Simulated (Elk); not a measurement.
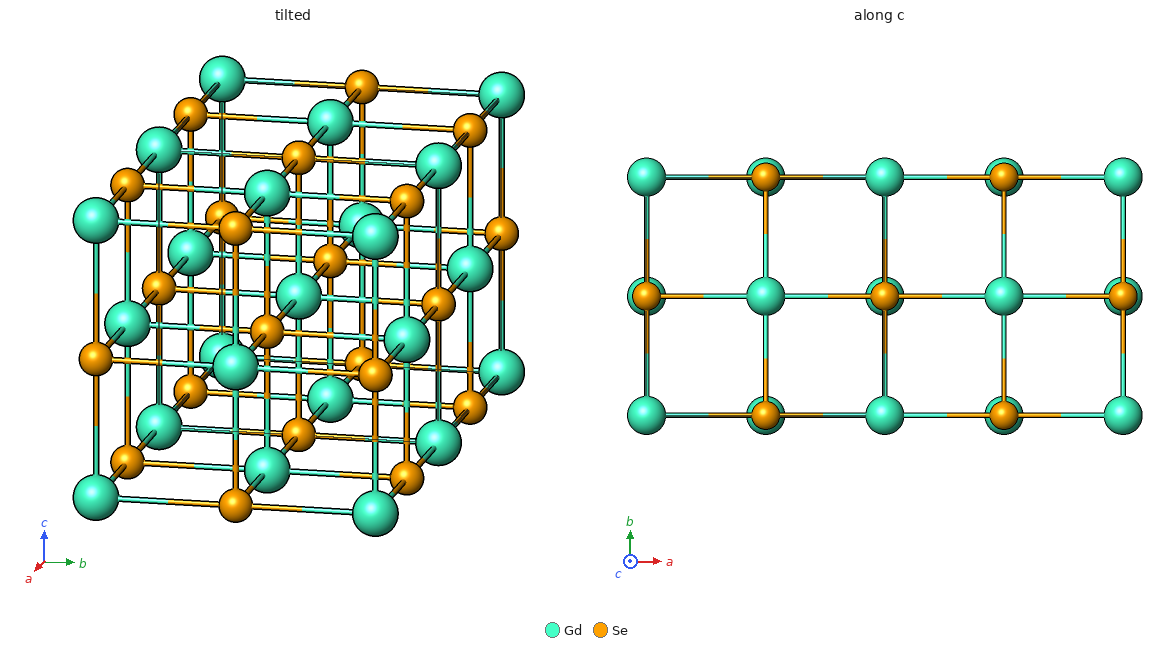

A ball-and-stick rendering, viewed slightly off an axis and along the c axis. The solid frame is a single conventional unit cell within a 2×1×1 block. Cell: a = 5.771 Å, b = 5.771 Å, c = 5.771 Å, α = 90.00°, β = 90.00°, γ = 90.00°.

- Formula: GdSe.
- Its lattice is face-centred cubic, its space group Fm-3m (No. 225).
- The prototype is rock salt (NaCl type).
- One cell contains 4 Gd, 4 Se, 8 atoms in all.
- Each Gd atom is coordinated by six Se in an octahedral arrangement at about 2.9 Å. The neighbours of Se are six Gd in an octahedral arrangement at about 2.9 Å.
- The bonds build a three-dimensional framework.

The model was built from a structure as deposited in the Crystallography Open Database. Earlier steps of the study may have refined or changed the cell and positions. A calculation with Elk used it as input.

The Elk run behind this (2 atoms in its input) took 7.9 min of wall time on one thread (processor not recorded).
